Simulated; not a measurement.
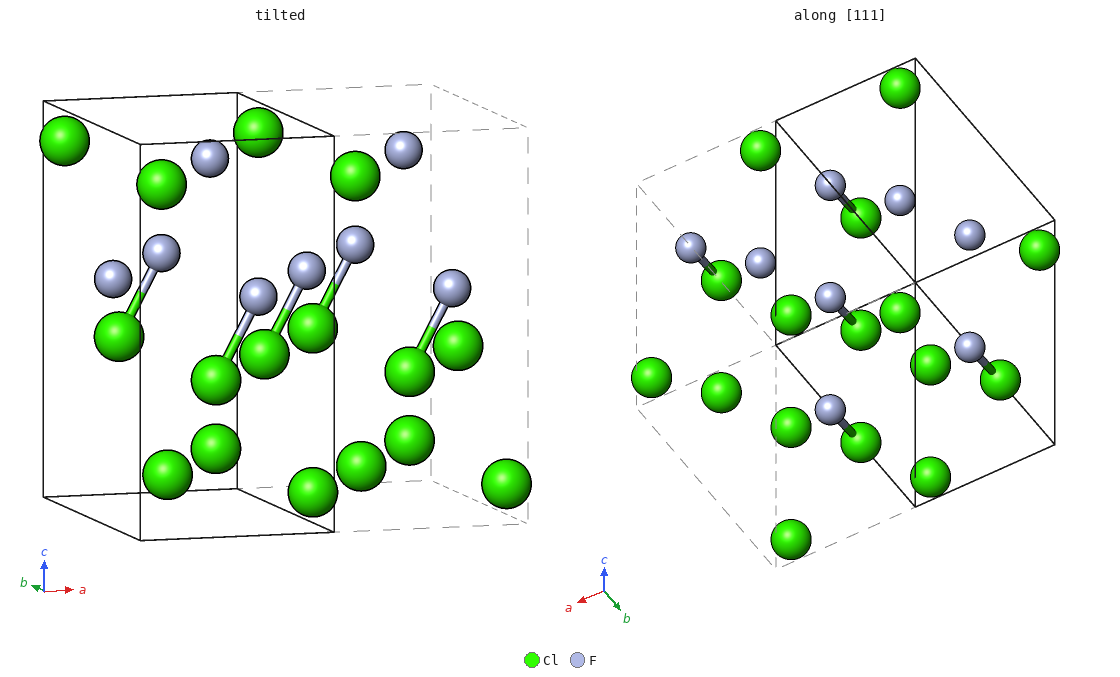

A ball-and-stick rendering, viewed slightly off an axis and along [111]. The solid frame is a single conventional unit cell within a 2×1×1 block.

- The material is Cl$_{5}$F$_{3}$.
- The structure has Pm (No. 6) symmetry and a primitive monoclinic lattice.
- The cell has 8 atoms, namely 5 Cl, 3 F.
- The numbers of neighbours within bonding distance are Cl 1 and F 1.

Origin of the cell: a measured structure from the Crystallography Open Database, with elements exchanged, so it need not be a known form of the compound. Earlier steps of the study may have refined or changed the cell and positions. It was set up as input for a calculation with the program.

Time and hardware: the PBE+D3(BJ) cell relaxation behind this was stopped at its time limit after 7.1 min of wall time on one thread of Intel Xeon 6975P-C (Granite Rapids). Shared host; development build.
